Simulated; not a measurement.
## BC₃₀: nudged elastic band (part 3 of 3)

The same run, continued: BC₃₀ (defect cell, 31 atoms in the cell); DFT PBE+D3(BJ), scalar-relativistic, plane waves, PAW, no spin polarisation; cutoff 420 eV, 4×4×4 k-mesh, Gaussian smearing of 0.1 eV. The structure derives from a Materials Project entry. It belongs to a series of runs on one base structure; here: climbing-image band for the jump of B by 1.10 A.

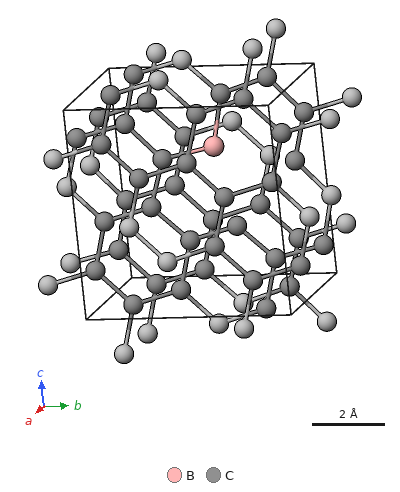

Fig. 1: The input geometry (ball-and-stick view of the cell of the calculation, seen slightly off an axis; neighbours outside the cell are drawn fainter). An atom can appear more than once, as a periodic image.

**The last band as extended XYZ (Å, eV, eV/Å)**
```
31
Lattice="0.0000 0.0000 7.1349 -4.9295 4.2691 3.5674 -4.9295 -4.2691 3.5674" Properties=species:S:1:pos:R:3:forces:R:3 image=0 energy=-7681.85523
B    -6.1618   -0.5524    7.1349    0.0000  -0.0034   0.0000
C    -6.1618   -0.7189   10.7023    0.0000   0.0003   0.0000
C    -7.4154    1.4057    7.1349   -0.0038  -0.0072   0.0000
C    -7.3965    1.4062   10.7023   -0.0011   0.0009   0.0000
C    -3.6887   -0.7270    3.5674    0.0038  -0.0040   0.0000
C    -3.6608   -0.7273    7.1349   -0.0118   0.0044   0.0000
C    -4.9272    1.4062    3.5674    0.0011   0.0009   0.0000
C    -4.9083    1.4057    7.1349    0.0037  -0.0073   0.0000
C    -1.2324   -0.7024    3.5674    0.0000  -0.0008   0.0000
C    -1.2324   -0.7167    7.1349    0.0000   0.0063   0.0000
C    -2.4629    1.4508    3.5674    0.0045   0.0071   0.0000
C    -2.4659    1.4236    7.1349   -0.0035  -0.0081   0.0000
C    -8.6629   -0.7273    7.1349    0.0118   0.0044   0.0000
C    -8.6350   -0.7270   10.7023   -0.0038  -0.0040   0.0000
C    -4.9283   -2.8454   10.7023    0.0035  -0.0081   0.0000
C    -4.9313   -2.8182    7.1349   -0.0045   0.0071   0.0000
C    -4.9016   -1.3840    7.1349    0.0015   0.0072   0.0000
C    -4.9236   -1.4270    3.5674    0.0009   0.0007   0.0000
C    -6.1618    0.6964   10.7023    0.0000  -0.0015   0.0000
C    -2.4430   -1.4636    3.5674   -0.0031  -0.0021   0.0000
C    -2.4534   -1.4349    7.1349    0.0018  -0.0003   0.0000
C    -3.6869    0.7080    3.5674    0.0013   0.0022   0.0000
C    -3.7003    0.6998    7.1349   -0.0074   0.0001   0.0000
C    -4.9512    2.8055    7.1349    0.0032  -0.0022   0.0000
C    -4.9408    2.8342    3.5674   -0.0018  -0.0003   0.0000
C    -1.2324    0.7185    3.5674    0.0000   0.0069   0.0000
C    -1.2324    0.7032    7.1349    0.0000  -0.0096   0.0000
C    -7.4221   -1.3840    7.1349   -0.0015   0.0072   0.0000
C    -7.4001   -1.4270   10.7023   -0.0009   0.0007   0.0000
C    -8.6234    0.6998    7.1349    0.0073   0.0000   0.0000
C    -8.6367    0.7080   10.7023   -0.0013   0.0022   0.0000
31
Lattice="0.0000 0.0000 7.1349 -4.9295 4.2691 3.5674 -4.9295 -4.2691 3.5674" Properties=species:S:1:pos:R:3:forces:R:3 image=1 energy=-7681.75912
B    -6.1618   -0.3791    7.1349    0.0000  -0.7787   0.0000
C    -6.1618   -0.7169   10.7023    0.0000   0.0135   0.0000
C    -7.4111    1.3768    7.1349   -0.0667   0.1668   0.0000
C    -7.4009    1.4048   10.7023    0.0113   0.0225   0.0000
C    -3.6788   -0.7275    3.5674   -0.0332   0.0314   0.0000
C    -3.6632   -0.7240    7.1349    0.0104   0.0100   0.0000
C    -4.9228    1.4048    3.5674   -0.0112   0.0225   0.0000
C    -4.9126    1.3768    7.1349    0.0666   0.1668   0.0000
C    -1.2324   -0.7097    3.5674    0.0000   0.0551   0.0000
C    -1.2324   -0.7184    7.1349    0.0000   0.0279   0.0000
C    -2.4497    1.4782    3.5674   -0.0362  -0.0494   0.0000
C    -2.4634    1.4261    7.1349   -0.0105   0.0173   0.0000
C    -8.6605   -0.7240    7.1349   -0.0104   0.0100   0.0000
C    -8.6449   -0.7275   10.7023    0.0332   0.0314   0.0000
C    -4.9308   -2.8430   10.7023    0.0105   0.0173   0.0000
C    -4.9445   -2.7909    7.1349    0.0362  -0.0494   0.0000
C    -4.9254   -1.3448    7.1349    0.0463  -0.0682   0.0000
C    -4.9204   -1.4230    3.5674   -0.0111   0.0159   0.0000
C    -6.1618    0.6966   10.7023    0.0000   0.0124   0.0000
C    -2.4388   -1.4810    3.5674   -0.0274   0.0965   0.0000
C    -2.4570   -1.4377    7.1349    0.0104   0.0138   0.0000
C    -3.6748    0.7171    3.5674   -0.0228   0.0136   0.0000
C    -3.6875    0.6989    7.1349   -0.0369   0.0282   0.0000
C    -4.9554    2.7880    7.1349    0.0274   0.0965   0.0000
C    -4.9372    2.8314    3.5674   -0.0104   0.0138   0.0000
C    -1.2324    0.7226    3.5674    0.0000   0.0518   0.0000
C    -1.2324    0.7026    7.1349    0.0000   0.0211   0.0000
C    -7.3983   -1.3448    7.1349   -0.0463  -0.0682   0.0000
C    -7.4033   -1.4230   10.7023    0.0110   0.0159   0.0000
C    -8.6362    0.6989    7.1349    0.0369   0.0282   0.0000
C    -8.6489    0.7171   10.7023    0.0228   0.0136   0.0000
31
Lattice="0.0000 0.0000 7.1349 -4.9295 4.2691 3.5674 -4.9295 -4.2691 3.5674" Properties=species:S:1:pos:R:3:forces:R:3 image=2 energy=-7681.58738
B    -6.1619   -0.1942    7.1349    0.0001  -0.7576   0.0000
C    -6.1618   -0.7122   10.7023    0.0000   0.0123   0.0000
C    -7.3935    1.3467    7.1349   -0.0305   0.1207   0.0000
C    -7.4036    1.4074   10.7023    0.0065   0.0116   0.0000
C    -3.6716   -0.7284    3.5674   -0.0193   0.0149   0.0000
C    -3.6668   -0.7163    7.1349    0.0158   0.0092   0.0000
C    -4.9201    1.4074    3.5674   -0.0065   0.0116   0.0000
C    -4.9302    1.3467    7.1349    0.0305   0.1206   0.0000
C    -1.2324   -0.7157    3.5674    0.0000   0.0299   0.0000
C    -1.2324   -0.7149    7.1349    0.0000   0.0198   0.0000
C    -2.4402    1.4941    3.5674   -0.0213  -0.0084   0.0000
C    -2.4639    1.4295    7.1349   -0.0243   0.0218   0.0000
C    -8.6569   -0.7163    7.1349   -0.0158   0.0092   0.0000
C    -8.6521   -0.7284   10.7023    0.0194   0.0149   0.0000
C    -4.9304   -2.8396   10.7023    0.0244   0.0218   0.0000
C    -4.9540   -2.7749    7.1349    0.0213  -0.0084   0.0000
C    -4.9400   -1.3234    7.1349   -0.0131   0.0286   0.0000
C    -4.9186   -1.4179    3.5674   -0.0040   0.0130   0.0000
C    -6.1618    0.7005   10.7023    0.0000  -0.0002   0.0000
C    -2.4345   -1.4941    3.5674   -0.0077   0.0629   0.0000
C    -2.4602   -1.4363    7.1349   -0.0008  -0.0010   0.0000
C    -3.6689    0.7233    3.5674   -0.0009   0.0274   0.0000
C    -3.6799    0.7010    7.1349   -0.0332   0.0037   0.0000
C    -4.9597    2.7749    7.1349    0.0077   0.0628   0.0000
C    -4.9340    2.8328    3.5674    0.0008  -0.0010   0.0000
C    -1.2324    0.7230    3.5674    0.0000   0.0777   0.0000
C    -1.2324    0.7053    7.1349    0.0000   0.0095   0.0000
C    -7.3837   -1.3234    7.1349    0.0130   0.0285   0.0000
C    -7.4050   -1.4179   10.7023    0.0040   0.0130   0.0000
C    -8.6438    0.7010    7.1349    0.0330   0.0036   0.0000
C    -8.6548    0.7233   10.7023    0.0009   0.0274   0.0000
31
Lattice="0.0000 0.0000 7.1349 -4.9295 4.2691 3.5674 -4.9295 -4.2691 3.5674" Properties=species:S:1:pos:R:3:forces:R:3 image=3 energy=-7681.49780
B    -6.1618    0.0000    7.1349   -0.0003   0.0000   0.0000
C    -6.1618   -0.7062   10.7023    0.0000   0.0091   0.0000
C    -7.3823    1.3259    7.1349    0.0145   0.0112   0.0001
C    -7.4051    1.4122   10.7023    0.0015  -0.0037   0.0000
C    -3.6679   -0.7272    3.5674   -0.0022  -0.0137   0.0000
C    -3.6722   -0.7071    7.1349   -0.0031   0.0114   0.0000
C    -4.9186    1.4122    3.5674   -0.0015  -0.0037   0.0000
C    -4.9414    1.3259    7.1349   -0.0146   0.0113  -0.0001
C    -1.2324   -0.7206    3.5674    0.0000  -0.0366   0.0000
C    -1.2324   -0.7099    7.1349    0.0000   0.0066   0.0000
C    -2.4343    1.4991    3.5674   -0.0029  -0.0165   0.0000
C    -2.4628    1.4332    7.1349   -0.0192   0.0159   0.0000
C    -8.6515   -0.7071    7.1349    0.0034   0.0114   0.0000
C    -8.6558   -0.7272   10.7023    0.0022  -0.0137   0.0000
C    -4.9314   -2.8359   10.7023    0.0192   0.0159   0.0000
C    -4.9599   -2.7699    7.1349    0.0030  -0.0166   0.0000
C    -4.9414   -1.3259    7.1349   -0.0146  -0.0113   0.0001
C    -4.9186   -1.4122    3.5674   -0.0015   0.0037   0.0000
C    -6.1618    0.7062   10.7023    0.0000  -0.0091   0.0000
C    -2.4343   -1.4991    3.5674   -0.0029   0.0165   0.0000
C    -2.4628   -1.4332    7.1349   -0.0192  -0.0159   0.0000
C    -3.6679    0.7272    3.5674   -0.0022   0.0137   0.0000
C    -3.6722    0.7071    7.1349   -0.0031  -0.0114   0.0000
C    -4.9599    2.7699    7.1349    0.0030   0.0166   0.0000
C    -4.9314    2.8359    3.5674    0.0192  -0.0159   0.0000
C    -1.2324    0.7206    3.5674    0.0000   0.0366   0.0000
C    -1.2324    0.7099    7.1349    0.0000  -0.0066   0.0000
C    -7.3823   -1.3259    7.1348    0.0145  -0.0112  -0.0001
C    -7.4051   -1.4122   10.7023    0.0015   0.0037   0.0000
C    -8.6515    0.7071    7.1349    0.0034  -0.0114   0.0000
C    -8.6558    0.7272   10.7023    0.0022   0.0137   0.0000
31
Lattice="0.0000 0.0000 7.1349 -4.9295 4.2691 3.5674 -4.9295 -4.2691 3.5674" Properties=species:S:1:pos:R:3:forces:R:3 image=4 energy=-7681.58738
B    -6.1619    0.1942    7.1349    0.0001   0.7576   0.0000
C    -6.1618   -0.7005   10.7023    0.0000   0.0002   0.0000
C    -7.3837    1.3234    7.1349    0.0130  -0.0285   0.0000
C    -7.4050    1.4179   10.7023    0.0040  -0.0130   0.0000
C    -3.6689   -0.7233    3.5674   -0.0009  -0.0274   0.0000
C    -3.6799   -0.7010    7.1349   -0.0332  -0.0037   0.0000
C    -4.9186    1.4179    3.5674   -0.0040  -0.0130   0.0000
C    -4.9400    1.3234    7.1349   -0.0131  -0.0286   0.0000
C    -1.2324   -0.7230    3.5674    0.0000  -0.0777   0.0000
C    -1.2324   -0.7053    7.1349    0.0000  -0.0095   0.0000
C    -2.4345    1.4941    3.5674   -0.0077  -0.0629   0.0000
C    -2.4602    1.4363    7.1349   -0.0008   0.0010   0.0000
C    -8.6438   -0.7010    7.1349    0.0330  -0.0036   0.0000
C    -8.6548   -0.7233   10.7023    0.0009  -0.0274   0.0000
C    -4.9340   -2.8328   10.7023    0.0008   0.0010   0.0000
C    -4.9597   -2.7749    7.1349    0.0077  -0.0628   0.0000
C    -4.9302   -1.3467    7.1349    0.0305  -0.1207   0.0001
C    -4.9201   -1.4074    3.5674   -0.0065  -0.0116   0.0000
C    -6.1618    0.7122   10.7023    0.0000  -0.0123   0.0000
C    -2.4402   -1.4941    3.5674   -0.0213   0.0084   0.0000
C    -2.4639   -1.4295    7.1349   -0.0243  -0.0218   0.0000
C    -3.6716    0.7284    3.5674   -0.0193  -0.0149   0.0000
C    -3.6668    0.7163    7.1349    0.0158  -0.0092   0.0000
C    -4.9540    2.7749    7.1349    0.0213   0.0084   0.0000
C    -4.9304    2.8396    3.5674    0.0244  -0.0218   0.0000
C    -1.2324    0.7157    3.5674    0.0000  -0.0299   0.0000
C    -1.2324    0.7149    7.1349    0.0000  -0.0198   0.0000
C    -7.3935   -1.3467    7.1348   -0.0305  -0.1207  -0.0001
C    -7.4036   -1.4074   10.7023    0.0065  -0.0116   0.0000
C    -8.6569    0.7163    7.1349   -0.0158  -0.0092   0.0000
C    -8.6521    0.7284   10.7023    0.0194  -0.0149   0.0000
31
Lattice="0.0000 0.0000 7.1349 -4.9295 4.2691 3.5674 -4.9295 -4.2691 3.5674" Properties=species:S:1:pos:R:3:forces:R:3 image=5 energy=-7681.75911
B    -6.1618    0.3791    7.1349    0.0000   0.7787   0.0000
C    -6.1618   -0.6966   10.7023    0.0000  -0.0124   0.0000
C    -7.3983    1.3448    7.1349   -0.0463   0.0682   0.0000
C    -7.4033    1.4230   10.7023    0.0110  -0.0159   0.0000
C    -3.6748   -0.7171    3.5674   -0.0228  -0.0136   0.0000
C    -3.6875   -0.6989    7.1349   -0.0369  -0.0282   0.0000
C    -4.9204    1.4230    3.5674   -0.0110  -0.0159   0.0000
C    -4.9254    1.3448    7.1349    0.0463   0.0682   0.0000
C    -1.2324   -0.7226    3.5674    0.0000  -0.0518   0.0000
C    -1.2324   -0.7026    7.1349    0.0000  -0.0211   0.0000
C    -2.4388    1.4810    3.5674   -0.0274  -0.0965   0.0000
C    -2.4570    1.4377    7.1349    0.0104  -0.0138   0.0000
C    -8.6362   -0.6989    7.1349    0.0369  -0.0282   0.0000
C    -8.6489   -0.7171   10.7023    0.0228  -0.0136   0.0000
C    -4.9372   -2.8314   10.7023   -0.0104  -0.0138   0.0000
C    -4.9554   -2.7880    7.1349    0.0274  -0.0965   0.0000
C    -4.9126   -1.3768    7.1349    0.0667  -0.1668   0.0000
C    -4.9228   -1.4048    3.5674   -0.0112  -0.0225   0.0000
C    -6.1618    0.7169   10.7023    0.0000  -0.0135   0.0000
C    -2.4497   -1.4782    3.5674   -0.0362   0.0494   0.0000
C    -2.4634   -1.4261    7.1349   -0.0105  -0.0173   0.0000
C    -3.6788    0.7275    3.5674   -0.0332  -0.0314   0.0000
C    -3.6632    0.7240    7.1349    0.0104  -0.0100   0.0000
C    -4.9445    2.7909    7.1349    0.0362   0.0494   0.0000
C    -4.9308    2.8430    3.5674    0.0105  -0.0173   0.0000
C    -1.2324    0.7097    3.5674    0.0000  -0.0551   0.0000
C    -1.2324    0.7184    7.1349    0.0000  -0.0279   0.0000
C    -7.4111   -1.3768    7.1349   -0.0667  -0.1668   0.0000
C    -7.4009   -1.4048   10.7023    0.0113  -0.0225   0.0000
C    -8.6605    0.7240    7.1349   -0.0104  -0.0100   0.0000
C    -8.6449    0.7275   10.7023    0.0332  -0.0314   0.0000
31
Lattice="0.0000 0.0000 7.1349 -4.9295 4.2691 3.5674 -4.9295 -4.2691 3.5674" Properties=species:S:1:pos:R:3:forces:R:3 image=6 energy=-7681.85523
B    -6.1618    0.5524    7.1349    0.0000   0.0034   0.0000
C    -6.1618   -0.6964   10.7023    0.0000   0.0015   0.0000
C    -7.4221    1.3840    7.1349   -0.0015  -0.0072   0.0000
C    -7.4001    1.4270   10.7023   -0.0009  -0.0007   0.0000
C    -3.6869   -0.7080    3.5674    0.0013  -0.0022   0.0000
C    -3.7003   -0.6998    7.1349   -0.0074  -0.0001   0.0000
C    -4.9236    1.4270    3.5674    0.0009  -0.0007   0.0000
C    -4.9016    1.3840    7.1349    0.0015  -0.0072   0.0000
C    -1.2324   -0.7185    3.5674    0.0000  -0.0069   0.0000
C    -1.2324   -0.7032    7.1349    0.0000   0.0096   0.0000
C    -2.4430    1.4636    3.5674   -0.0031   0.0021   0.0000
C    -2.4534    1.4349    7.1349    0.0018   0.0003   0.0000
C    -8.6234   -0.6998    7.1349    0.0073   0.0000   0.0000
C    -8.6367   -0.7080   10.7023   -0.0013  -0.0022   0.0000
C    -4.9408   -2.8342   10.7023   -0.0018   0.0003   0.0000
C    -4.9512   -2.8055    7.1349    0.0031   0.0022   0.0000
C    -4.9083   -1.4057    7.1349    0.0037   0.0073   0.0000
C    -4.9272   -1.4062    3.5674    0.0011  -0.0009   0.0000
C    -6.1618    0.7189   10.7023    0.0000  -0.0003   0.0000
C    -2.4629   -1.4508    3.5674    0.0045  -0.0071   0.0000
C    -2.4659   -1.4236    7.1349   -0.0035   0.0081   0.0000
C    -3.6887    0.7270    3.5674    0.0038   0.0040   0.0000
C    -3.6608    0.7273    7.1349   -0.0118  -0.0044   0.0000
C    -4.9313    2.8182    7.1349   -0.0045  -0.0071   0.0000
C    -4.9283    2.8454    3.5674    0.0035   0.0081   0.0000
C    -1.2324    0.7024    3.5674    0.0000   0.0008   0.0000
C    -1.2324    0.7167    7.1349    0.0000  -0.0063   0.0000
C    -7.4154   -1.4057    7.1349   -0.0038   0.0072   0.0000
C    -7.3965   -1.4062   10.7023   -0.0011  -0.0009   0.0000
C    -8.6629    0.7273    7.1349    0.0118  -0.0044   0.0000
C    -8.6350    0.7270   10.7023   -0.0038   0.0040   0.0000
```

Timing: a run of the PBE+D3(BJ) path search behind this (31 atoms in its input) took 17 min on 4 threads of Arm Neoverse V1, with a peak memory of 4 GiB. Command: `dft run input.yaml --threads 4 --pin off --max-ram 8192MiB --backend cpu --events-out ev --progress --plain --runs-dir out`. The host was shared, so the time is rough. The program was a development build.
